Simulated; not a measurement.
**Geometry relaxation, with input and output: In6H2N6O (part 1 of 4)**

System: In6H2N6O (slab, 30 atoms in the cell).
Method: DFT PBE+D3(BJ), scalar-relativistic, plane waves, PAW, no spin polarisation.

The structure derives from a Materials Project entry. The input holds or restrains some coordinates. Forces given for the steps count only the free coordinates. It belongs to a series of runs on one base structure; here: 2 H2O a cell, tilted, over a bridge In-In site.

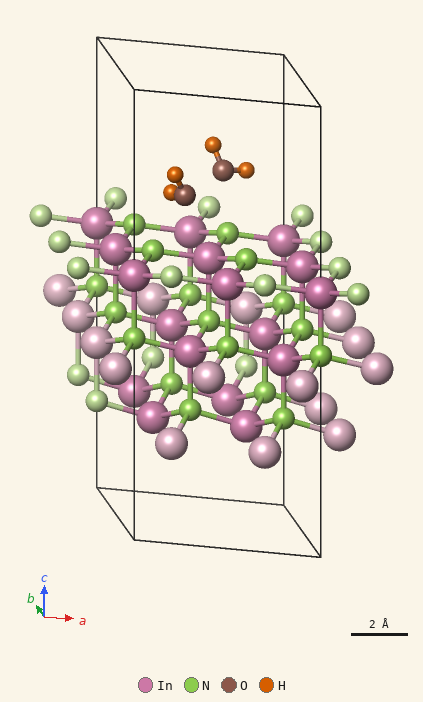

*The structure as given in the input (ball-and-stick view of the cell of the calculation, with the vacuum cut short, seen slightly off an axis; neighbours outside the cell are drawn fainter). An atom can appear more than once, as a periodic image.*

Input
```yaml
crystal:
  lattice:
    - [7.0902748143, 0.0, 0.0]
    - [-3.5451374072, 6.140358109, 0.0]
    - [0.0, 0.0, 25.5107332867]
  atoms:
    - { symbol: In, position: [0.1666666667, 0.8333333333, 0.3135934945] }
    - { symbol: In, position: [0.1666666667, 0.3333333333, 0.3135934945] }
    - { symbol: In, position: [0.6666666667, 0.8333333333, 0.3135934945] }
    - { symbol: In, position: [0.6666666667, 0.3333333333, 0.3135934945] }
    - { symbol: "N", position: [0.3333333333, 0.1666666667, 0.3419599133] }
    - { symbol: "N", position: [0.3333333333, 0.6666666667, 0.3419599133] }
    - { symbol: "N", position: [0.8333333333, 0.1666666667, 0.3419599133] }
    - { symbol: "N", position: [0.8333333333, 0.6666666667, 0.3419599133] }
    - { symbol: In, position: [0.3333333333, 0.6666666667, 0.4270591696] }
    - { symbol: In, position: [0.3333333333, 0.1666666667, 0.4270591696] }
    - { symbol: In, position: [0.8333333333, 0.6666666667, 0.4270591696] }
    - { symbol: In, position: [0.8333333333, 0.1666666667, 0.4270591696] }
    - { symbol: "N", position: [0.5, 0.0, 0.450405192] }
    - { symbol: "N", position: [0.5, 0.5, 0.450405192] }
    - { symbol: "N", position: [0.0, 0.0, 0.450405192] }
    - { symbol: "N", position: [0.0, 0.5, 0.450405192] }
    - { symbol: In, position: [0.5, 0.5, 0.5419743357] }
    - { symbol: In, position: [0.5, 0.0, 0.5419743357] }
    - { symbol: In, position: [0.0, 0.5, 0.5419743357] }
    - { symbol: In, position: [0.0, 0.0, 0.5419743357] }
    - { symbol: "N", position: [0.6666666667, 0.8333333333, 0.5571896882] }
    - { symbol: "N", position: [0.6666666667, 0.3333333333, 0.5571896882] }
    - { symbol: "N", position: [0.1666666667, 0.8333333333, 0.5571896882] }
    - { symbol: "N", position: [0.1666666667, 0.3333333333, 0.5571896882] }
    - { symbol: O, position: [0.3002382229, 0.1438321988, 0.655873641] }
    - { symbol: H, position: [0.25, 0.25, 0.6504837528] }
    - { symbol: H, position: [0.2338345269, 0.0722629349, 0.6896006214] }
    - { symbol: O, position: [0.6015471137, 0.6247787714, 0.6629294947] }
    - { symbol: H, position: [0.75, 0.75, 0.6575396065] }
    - { symbol: H, position: [0.5534942702, 0.6559550661, 0.696656475] }
basis:
  ecutwfc: 420
kpoints:
  mp_grid: { grid: [3, 3, 1] }
hamiltonian:
  xc: pbe
  dispersion: d3bj
scf:
  occupations: { method: gaussian, width: 0.1 }
output:
  forces: true
  eigenvalues: true
  write_density: true
  write_potential: true
  elf: true
  volumetric_format: npy
relax:
  adjacent_minimum: "off"
  f_tol: 0.04
  max_steps: 100
  constraints: [{ sites: [0, 1, 2, 3, 4, 5, 6, 7, 8, 9, 10, 11] }]
efield:
  axis: 3
  dipole_correction: true
  ramp_width: 0.04
```

Run on 4 threads of Intel Xeon (Granite Rapids), 12 GiB of memory available, shared host.

Command:
```bash
dft run input.yaml --threads 4 --pin off --max-ram 10240MiB --backend cpu --events-out ev --progress --plain --runs-dir out
```

What the program printed
```
Engine: dft, x86_64-unknown-linux-gnu
Pseudopotentials: kind: paw
Pseudopotential: In, paw, valence charge 13, recommended cutoff 420 eV (normal), In.paw
Pseudopotential: N, paw, valence charge 5, recommended cutoff 420 eV (normal), N.paw
Pseudopotential: O, paw, valence charge 6, recommended cutoff 420 eV (normal), O.paw
Pseudopotential: H, paw, valence charge 1, recommended cutoff 420 eV (normal), H.paw
Functional definition: PBE
  parameter kappa = 0.804
  parameter beta = 0.06672455060314922
  exchange = pbe_x(kappa = kappa, mu = beta*pi^2/3)
  correlation = pbe_c(beta = beta)
Crystal: 30 atoms, lattice volume = 1110.656 Å³
Basis set: ecut = 420 eV, 21703 PW (Γ), exchange–correlation on 96×96×360 points (8 copies of the dense FFT grid, shifted against one another)
Bands: 146, of which v1, the nominal top of the filled ones, is band 116 counted from 1 (115 counted from 0)
Symmetry: 1 space group operations
Space group: P1 (ITA 1), of the structure as read, at distance tolerance 1.0e-4 Å
k-points: 5 of 9 (time reversal used)
Non-local potential: In, projectors of the file, l = 0: 2, l = 1: 2, l = 2: 2, l = 3: 2
Non-local potential: N, projectors of the file, l = 0: 2, l = 1: 2, l = 2: 1
Non-local potential: O, projectors of the file, l = 0: 2, l = 1: 2, l = 2: 1
Non-local potential: H, projectors of the file, l = 0: 2, l = 1: 1
PAW form: soft (Blöchl's): semilocal exchange-correlation on the pseudo side does not see the compensation charge
PAW one-centre angular grid: In, 590 points (default); XC on 64 Gauss nodes
PAW one-centre angular grid: N, 110 points (default); XC on 64 Gauss nodes
PAW one-centre angular grid: O, 110 points (default); XC on 64 Gauss nodes
PAW one-centre angular grid: H, 110 points (default); XC on 64 Gauss nodes
Initial density: superposition of atomic densities (neutral atoms: chi_scale 0, normalization atom), corrected by the library's trained network
Initial wavefunctions: pseudopotential atomic-orbital guess
Functional: x = pbe(κ = 0.804, μ = 0.2195149727645171), c = pbe(β = 0.06672455060314922)
SCF iter   1: F=—  HF=-72973.228237 eV  |F-HF|=—  |Δ(HF+E_count)|=         —  Δρ=1.07e-2  dr2=7.64e0  ethr=1.77e-3  p=-0.067 e·Å  D=-1.10e-2 V/Å  ΔV_dip=0.28 eV  dr2_dipole=3.29e0  V_vac-E_F(+/−)=4.10/3.82 eV  ⟨swp⟩=6.0  Hψ=3111  notcnv=0  defer=58
efield: sawtooth ramp at fractional position 0.9851 (placed from the atoms, in the widest stretch of the axis that holds none; the zero of the levels goes with the place), width 0.0400; the density the first Hamiltonian is built on has a dipole p = -0.067 e·Å; the dipole correction subtracts the counter field D = -1.10e-2 V/Å, which shifts the + side's vacuum level by +0.28 eV against the − side's; the planar-averaged density in the ramp window peaks in size at 6.2e-5 e/Å³
preconditioner: auto → LDOS  [metal: Δε(μ)=0.081 eV  Ē_g=13.967 eV  σ=0.100 eV  W_gap=0.41  n_scr=178 (ndim 8)  ℏωp=17.0 eV  f_vac=0.571  D(μ)=5.70/eV (n_scr^D=6)  β→1.0]
SCF iter   2: F=—  HF=-72974.350298 eV  |F-HF|=—  |Δ(HF+E_count)|=    1.12e0  Δρ=3.60e-2  dr2=1.13e2  ethr=1.77e-3  p=-0.387 e·Å  D=-6.30e-2 V/Å  ΔV_dip=1.61 eV  dr2_dipole=4.80e1  V_vac-E_F(+/−)=4.44/2.83 eV  ⟨swp⟩=2.8  Hψ=897  notcnv=0  defer=103  recentre
SCF iter   3: F=—  HF=-72973.047394 eV  |F-HF|=—  |Δ(HF+E_count)|=    1.30e0  Δρ=7.06e-3  dr2=3.51e0  ethr=1.77e-3  p=-0.118 e·Å  D=-1.92e-2 V/Å  ΔV_dip=0.49 eV  dr2_dipole=1.50e0  V_vac-E_F(+/−)=4.12/3.63 eV  ⟨swp⟩=2.6  Hψ=878  notcnv=0  defer=78
SCF iter   4: F=—  HF=-72972.955524 eV  |F-HF|=—  |Δ(HF+E_count)|=   9.19e-2  Δρ=2.06e-3  dr2=2.27e-1  ethr=1.51e-3  p=-0.188 e·Å  D=-3.06e-2 V/Å  ΔV_dip=0.78 eV  dr2_dipole=9.16e-2  V_vac-E_F(+/−)=4.20/3.42 eV  ⟨swp⟩=1.0  Hψ=840  notcnv=0  defer=95
SCF iter   5: F=—  HF=-72972.954140 eV  |F-HF|=—  |Δ(HF+E_count)|=   1.38e-3  Δρ=2.85e-3  dr2=5.48e-1  ethr=9.80e-5  p=-0.225 e·Å  D=-3.66e-2 V/Å  ΔV_dip=0.93 eV  dr2_dipole=2.14e-1  V_vac-E_F(+/−)=4.25/3.31 eV  ⟨swp⟩=1.2  Hψ=623  notcnv=0  defer=98
SCF iter   6: F=—  HF=-72972.945986 eV  |F-HF|=—  |Δ(HF+E_count)|=   8.15e-3  Δρ=5.85e-4  dr2=1.75e-2  ethr=9.80e-5  p=-0.208 e·Å  D=-3.39e-2 V/Å  ΔV_dip=0.86 eV  dr2_dipole=5.04e-3  V_vac-E_F(+/−)=4.22/3.35 eV  ⟨swp⟩=1.6  Hψ=625  notcnv=0  defer=98
SCF iter   7: F=—  HF=-72972.947267 eV  |F-HF|=—  |Δ(HF+E_count)|=   1.28e-3  Δρ=2.61e-4  dr2=1.92e-3  ethr=7.55e-6  p=-0.213 e·Å  D=-3.46e-2 V/Å  ΔV_dip=0.88 eV  dr2_dipole=4.24e-4  V_vac-E_F(+/−)=4.24/3.36 eV  ⟨swp⟩=2.0  Hψ=842  notcnv=0  defer=98
SCF iter   8: F=—  HF=-72972.947809 eV  |F-HF|=—  |Δ(HF+E_count)|=   5.43e-4  Δρ=1.35e-4  dr2=5.26e-4  ethr=8.28e-7  p=-0.211 e·Å  D=-3.43e-2 V/Å  ΔV_dip=0.88 eV  dr2_dipole=7.44e-5  V_vac-E_F(+/−)=4.23/3.36 eV  ⟨swp⟩=2.0  Hψ=1171  notcnv=0  defer=98
SCF iter   9: F=—  HF=-72972.947971 eV  |F-HF|=—  |Δ(HF+E_count)|=   1.62e-4  Δρ=4.54e-5  dr2=6.46e-5  ethr=2.27e-7  p=-0.212 e·Å  D=-3.45e-2 V/Å  ΔV_dip=0.88 eV  dr2_dipole=2.18e-5  V_vac-E_F(+/−)=4.24/3.36 eV  ⟨swp⟩=2.0  Hψ=832  notcnv=0  defer=98
SCF iter  10: F=—  HF=-72972.948002 eV  |F-HF|=—  |Δ(HF+E_count)|=   3.10e-5  Δρ=3.53e-5  dr2=4.85e-5  ethr=1.72e-8  p=-0.213 e·Å  D=-3.46e-2 V/Å  ΔV_dip=0.88 eV  dr2_dipole=9.90e-6  V_vac-E_F(+/−)=4.24/3.35 eV  ⟨swp⟩=24.4  Hψ=8242  notcnv=0
SCF iter  11: F=-72972.947999 eV  HF=-72972.948004 eV  |F-HF|=4.92e-6  |Δ(HF+E_count)|=   1.12e-6  Δρ=1.58e-5  dr2=7.39e-6  ethr=1.72e-8  p=-0.213 e·Å  D=-3.47e-2 V/Å  ΔV_dip=0.88 eV  dr2_dipole=6.74e-7  V_vac-E_F(+/−)=4.24/3.35 eV  ⟨swp⟩=14.8  Hψ=5918  notcnv=0
SCF 1 converged in 11 iterations: F = -72972.947999 eV  dr2 = 7.39e-6
  greatest PAW one-centre occupation: 0.984 electrons in one spin orbital (limit 2), on the In atom at site 16 (counted from 0), in its partial waves of l = 2
relax step   1: F+E_penalty+E_count = -72972.94799866 eV  Δ(F+E_penalty+E_count) = +0.000e0 eV  max|allowed force component| = 8.764e-1 eV/Å  Δτ_max = 0.0000 Å  (11 SCF iters, dr2 threshold 4.00e-5 eV, accepted)
Initial density: handed on by an earlier stage of this run
Initial wavefunctions: those handed on with the density
iter 1 solved again at ethr=2.02e-4 eV; its pass at ethr=3.10e-3 eV (dr2=4.69e-1 eV) is discarded
SCF iter   1: F=—  HF=-72973.071735 eV  |F-HF|=—  |Δ(HF+E_count)|=         —  Δρ=1.01e-2  dr2=4.73e-1  ethr=2.02e-4  p=-0.213 e·Å  D=-3.47e-2 V/Å  ΔV_dip=0.88 eV  dr2_dipole=3.61e-2  V_vac-E_F(+/−)=4.25/3.36 eV  ⟨swp⟩=2.0  Hψ=2820  notcnv=0  defer=83
efield: sawtooth ramp at fractional position 0.9851 (handed on by an earlier solve), width 0.0400; the density the first Hamiltonian is built on has a dipole p = -0.213 e·Å; the dipole correction subtracts the counter field D = -3.47e-2 V/Å, which shifts the + side's vacuum level by +0.88 eV against the − side's; the planar-averaged density in the ramp window peaks in size at 1.3e-6 e/Å³
preconditioner: auto → LDOS  [insulator: Δε(μ)=0.113 eV  Ē_g=13.930 eV  σ=0.100 eV  W_gap=0.57  n_scr=178 (ndim 8)  ℏωp=17.0 eV  f_vac=0.573  D(μ)=19.64/eV (n_scr^D=86)  ε∞_Penn≈2.5  β→1.0]
SCF iter   2: F=—  HF=-72973.023784 eV  |F-HF|=—  |Δ(HF+E_count)|=   4.80e-2  Δρ=3.72e-3  dr2=1.62e-1  ethr=2.02e-4  p=-0.368 e·Å  D=-5.99e-2 V/Å  ΔV_dip=1.53 eV  dr2_dipole=2.97e-3  V_vac-E_F(+/−)=4.88/3.35 eV  ⟨swp⟩=3.0  Hψ=1858  notcnv=0  defer=92
SCF iter   3: F=—  HF=-72972.982176 eV  |F-HF|=—  |Δ(HF+E_count)|=   4.16e-2  Δρ=1.30e-3  dr2=1.90e-2  ethr=6.96e-5  p=-0.288 e·Å  D=-4.69e-2 V/Å  ΔV_dip=1.20 eV  dr2_dipole=1.08e-3  V_vac-E_F(+/−)=4.55/3.35 eV  ⟨swp⟩=3.0  Hψ=1405  notcnv=0  defer=100
SCF iter   4: F=—  HF=-72972.981188 eV  |F-HF|=—  |Δ(HF+E_count)|=   9.89e-4  Δρ=6.76e-4  dr2=5.71e-3  ethr=8.19e-6  p=-0.317 e·Å  D=-5.16e-2 V/Å  ΔV_dip=1.32 eV  dr2_dipole=1.52e-5  V_vac-E_F(+/−)=4.67/3.35 eV  ⟨swp⟩=3.0  Hψ=1294  notcnv=0  defer=99
SCF iter   5: F=—  HF=-72972.982098 eV  |F-HF|=—  |Δ(HF+E_count)|=   9.10e-4  Δρ=3.48e-4  dr2=1.99e-3  ethr=2.46e-6  p=-0.318 e·Å  D=-5.18e-2 V/Å  ΔV_dip=1.32 eV  dr2_dipole=3.40e-5  V_vac-E_F(+/−)=4.67/3.35 eV  ⟨swp⟩=2.0  Hψ=1185  notcnv=0  defer=98
SCF iter   6: F=—  HF=-72972.982828 eV  |F-HF|=—  |Δ(HF+E_count)|=   7.30e-4  Δρ=1.48e-4  dr2=3.43e-4  ethr=8.58e-7  p=-0.321 e·Å  D=-5.23e-2 V/Å  ΔV_dip=1.34 eV  dr2_dipole=1.81e-5  V_vac-E_F(+/−)=4.68/3.35 eV  ⟨swp⟩=2.0  Hψ=835  notcnv=0  defer=98
SCF iter   7: F=—  HF=-72972.983052 eV  |F-HF|=—  |Δ(HF+E_count)|=   2.25e-4  Δρ=5.49e-5  dr2=5.68e-5  ethr=1.48e-7  p=-0.323 e·Å  D=-5.26e-2 V/Å  ΔV_dip=1.34 eV  dr2_dipole=9.11e-6  V_vac-E_F(+/−)=4.69/3.35 eV  ⟨swp⟩=2.0  Hψ=1209  notcnv=0  defer=98
SCF iter   8: F=-72972.983093 eV  HF=-72972.983084 eV  |F-HF|=8.22e-6  |Δ(HF+E_count)|=   3.20e-5  Δρ=2.04e-5  dr2=6.54e-6  ethr=2.07e-8  p=-0.323 e·Å  D=-5.27e-2 V/Å  ΔV_dip=1.34 eV  dr2_dipole=4.05e-7  V_vac-E_F(+/−)=4.69/3.35 eV  ⟨swp⟩=23.2  Hψ=7854  notcnv=0
SCF 2 converged in 8 iterations: F = -72972.983093 eV  dr2 = 6.54e-6
[... from here on the iterations of each SCF are left out, up to the last one ...]
relax step   2: F+E_penalty+E_count = -72972.98309264 eV  Δ(F+E_penalty+E_count) = -3.509e-2 eV  max|allowed force component| = 2.856e0 eV/Å  Δτ_max = 0.1955 Å  (8 SCF iters, dr2 threshold 4.80e-5 eV, accepted)
[... from here on the SCF iterations and repeated set-up lines of each step are left out, up to the last step ...]
SCF 3 converged in 7 iterations: F = -72973.037721 eV  dr2 = 4.03e-5
relax step   3: F+E_penalty+E_count = -72973.03772137 eV  Δ(F+E_penalty+E_count) = -5.463e-2 eV  max|allowed force component| = 3.031e0 eV/Å  Δτ_max = 0.1949 Å  (7 SCF iters, dr2 threshold 1.00e-4 eV, accepted)
SCF 4 converged in 6 iterations: F = -72973.265447 eV  dr2 = 2.67e-5
relax step   4: F+E_penalty+E_count = -72973.26544651 eV  Δ(F+E_penalty+E_count) = -2.277e-1 eV  max|allowed force component| = 1.125e0 eV/Å  Δτ_max = 0.2000 Å  (6 SCF iters, dr2 threshold 1.00e-4 eV, accepted)
SCF 5 converged in 6 iterations: F = -72973.360701 eV  dr2 = 9.45e-5
relax step   5: F+E_penalty+E_count = -72973.36070077 eV  Δ(F+E_penalty+E_count) = -9.525e-2 eV  max|allowed force component| = 4.410e-1 eV/Å  Δτ_max = 0.2000 Å  (6 SCF iters, dr2 threshold 1.00e-4 eV, accepted)
SCF 6 converged in 7 iterations: F = -72973.426448 eV  dr2 = 2.12e-5
relax step   6: F+E_penalty+E_count = -72973.42644844 eV  Δ(F+E_penalty+E_count) = -6.575e-2 eV  max|allowed force component| = 9.423e-1 eV/Å  Δτ_max = 0.1901 Å  (7 SCF iters, dr2 threshold 2.68e-5 eV, accepted)
SCF 7 converged in 7 iterations: F = -72973.457348 eV  dr2 = 2.74e-5
relax step   7: F+E_penalty+E_count = -72973.45734805 eV  Δ(F+E_penalty+E_count) = -3.090e-2 eV  max|allowed force component| = 1.467e0 eV/Å  Δτ_max = 0.1951 Å  (7 SCF iters, dr2 threshold 1.00e-4 eV, accepted)
SCF 8 converged in 7 iterations: F = -72973.525814 eV  dr2 = 2.15e-5
relax step   8: F+E_penalty+E_count = -72973.52581449 eV  Δ(F+E_penalty+E_count) = -6.847e-2 eV  max|allowed force component| = 4.922e-1 eV/Å  Δτ_max = 0.2000 Å  (7 SCF iters, dr2 threshold 1.00e-4 eV, accepted)
SCF 9 converged in 7 iterations: F = -72973.555437 eV  dr2 = 1.34e-5
relax step   9: F+E_penalty+E_count = -72973.55543720 eV  Δ(F+E_penalty+E_count) = -2.962e-2 eV  max|allowed force component| = 3.735e-1 eV/Å  Δτ_max = 0.1902 Å  (7 SCF iters, dr2 threshold 2.73e-5 eV, accepted)
SCF 10 converged in 7 iterations: F = -72973.560664 eV  dr2 = 4.14e-6
relax step  10: F+E_penalty+E_count = -72973.56066388 eV  Δ(F+E_penalty+E_count) = -5.227e-3 eV  max|allowed force component| = 5.374e-1 eV/Å  Δτ_max = 0.1985 Å  (7 SCF iters, dr2 threshold 1.57e-5 eV, accepted)
SCF 11 converged in 6 iterations: F = -72973.569619 eV  dr2 = 2.91e-5
relax step  11: F+E_penalty+E_count = -72973.56961915 eV  Δ(F+E_penalty+E_count) = -8.955e-3 eV  max|allowed force component| = 2.944e-1 eV/Å  Δτ_max = 0.1312 Å  (6 SCF iters, dr2 threshold 1.00e-4 eV, accepted)
SCF 12 converged in 7 iterations: F = -72973.584061 eV  dr2 = 7.19e-6
relax step  12: F+E_penalty+E_count = -72973.58406085 eV  Δ(F+E_penalty+E_count) = -1.444e-2 eV  max|allowed force component| = 5.900e-2 eV/Å  Δτ_max = 0.1380 Å  (7 SCF iters, dr2 threshold 2.60e-5 eV, accepted)
SCF 13 converged in 10 iterations: F = -72973.597625 eV  dr2 = 4.80e-8
```

Timing: the PBE+D3(BJ) relaxation behind this (30 atoms in its input) took 11 min on 4 threads of Intel Xeon 6975P-C (Granite Rapids). The machine was shared, so the time is rough. The program was a development build.
